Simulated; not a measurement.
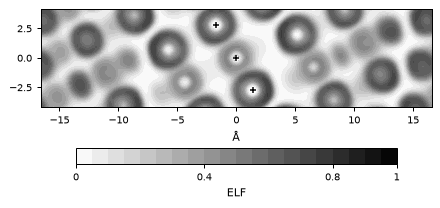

The ELF on a plane through atoms (crosses mark nuclei in the plane).

These are results of DFT PBE, scalar-relativistic, plane waves, PAW, not measurements.

Candidates:
A. Bi2Te3, a = 4.45 Å, b = 4.45 Å, c = 32.17 Å, α = 90.00°, β = 90.00°, γ = 120.00°. Space group R-3m.
B. Li16HCNF16 (slab), a = 5.75 Å, b = 5.75 Å, c = 26.32 Å, α = 90.00°, β = 90.00°, γ = 90.00°. Relaxed with some atoms held in place (force components of up to 0.3 eV/Å remain on those).
C. Si7Ge, a = 5.50 Å, b = 5.50 Å, c = 5.50 Å, α = 90.00°, β = 90.00°, γ = 90.00°. Space group P-43m; a structure from a database of computed crystals, not necessarily the ambient phase.

Which candidate gave the map?

Candidate A: Bi2Te3 on the (111) plane of the conventional cell, which holds Bi and Te. Bi–Te (3.09 Å): the ELF peaks at about 0.65 in the valence shell of Te, 1.3 Å from its nucleus, and drops to about 0.35 between the two atoms. Bi–Te (3.29 Å): the ELF peaks at about 0.65 in the valence shell of Te, 1.3 Å from its nucleus, and drops to about 0.30 between the two atoms.

Wall-clock times: PBE cell relaxation (2 runs, 5 to 8 atoms), 19 to 90 s each on 2 threads; PBE relaxation (35 atoms), 1.7 min on 4 threads. They ran on various Arm Neoverse and Intel Xeon processors. The times give a sense of scale, and aren't a controlled comparison. The hosts were shared, so the times are rough. The program was a development build.
